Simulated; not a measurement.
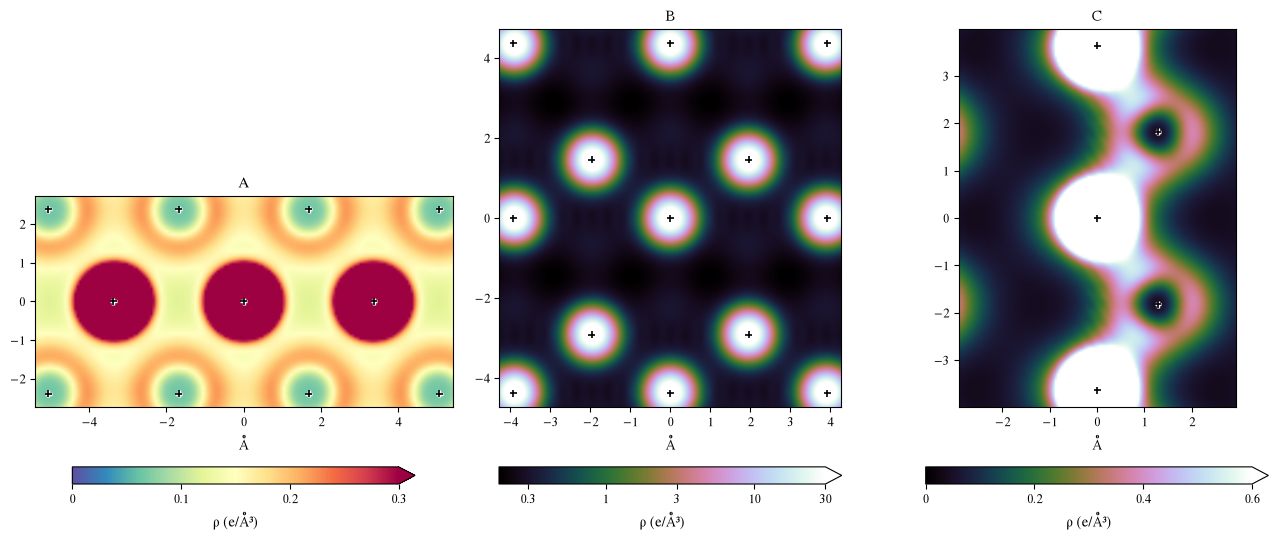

The valence pseudo-density of 3 systems, each on a plane through atoms (crosses mark nuclei in the plane).

These are results of DFT PBE, scalar-relativistic, plane waves, PAW, not measurements.

System 1: SiNi, the (011) plane of the conventional cell. Space group F-43m; started from the zinc blende prototype, which need not be the ambient phase; computed without spin polarisation.

```
CELL_PARAMETERS angstrom
5.14924 0.00000 0.00000
0.00000 0.00000 -5.14924
0.00000 5.14924 0.00000
ATOMIC_POSITIONS crystal
Ni 0.50000 0.50000 0.00000
Ni 0.00000 0.50000 0.50000
Ni 0.00000 0.00000 0.00000
Ni 0.50000 0.00000 0.50000
Si 0.25000 0.75000 0.25000
Si 0.75000 0.75000 0.75000
Si 0.75000 0.25000 0.25000
Si 0.25000 0.25000 0.75000
```

System 2: ScAl, the (101) plane of the conventional cell. Space group Pm-3m; a structure from a database of computed crystals, not necessarily the ambient phase.

```yaml
crystal:
  lattice:
    - [3.37035, 0.00000, 0.00000]
    - [0.00000, 3.37035, 0.00000]
    - [0.00000, 0.00000, 3.37035]
  atoms:
    - { symbol: Sc, position: [0.50000, 0.50000, 0.50000] }
    - { symbol: Al, position: [0.00000, 0.00000, 0.00000] }
```

System 3: Co, the (110) plane of the conventional cell. Space group P6₃/mmc; spin-polarised.

```
CELL_PARAMETERS angstrom
2.52639 0.00000 0.00000
-1.26320 2.18792 0.00000
0.00000 0.00000 3.92510
ATOMIC_POSITIONS crystal
Co 0.33333 0.66667 0.25000
Co 0.66667 0.33333 0.75000
```

### Match each panel to its system.

Panel A is system 2, ScAl: the plane holds Sc and Al. Sc–Al (2.92 Å): the density is about 0.16 e/Å³ at the midpoint. Panel B is system 3, Co: the plane holds Co. Co–Co (2.45 Å): ρ is about 0.36 e/Å³ halfway. Panel C is system 1, SiNi: the plane holds Ni and Si. Si–Ni (2.23 Å): ρ is about 0.57 e/Å³ halfway.

Wall-clock times with 2 atoms in the input: PBE cell relaxation, 23 s; PBE single point (2 runs), 2.2 to 70 s each. They ran on one thread of Arm Neoverse V1 or Arm Neoverse V2. Launch command: `dft run input.yaml --threads 1 --pin off --max-ram 2560MiB --backend cpu --events-out ev --progress --plain --runs-dir out`. The times give a sense of scale, and aren't a controlled comparison. The hosts were shared with other jobs. The program was a development build.
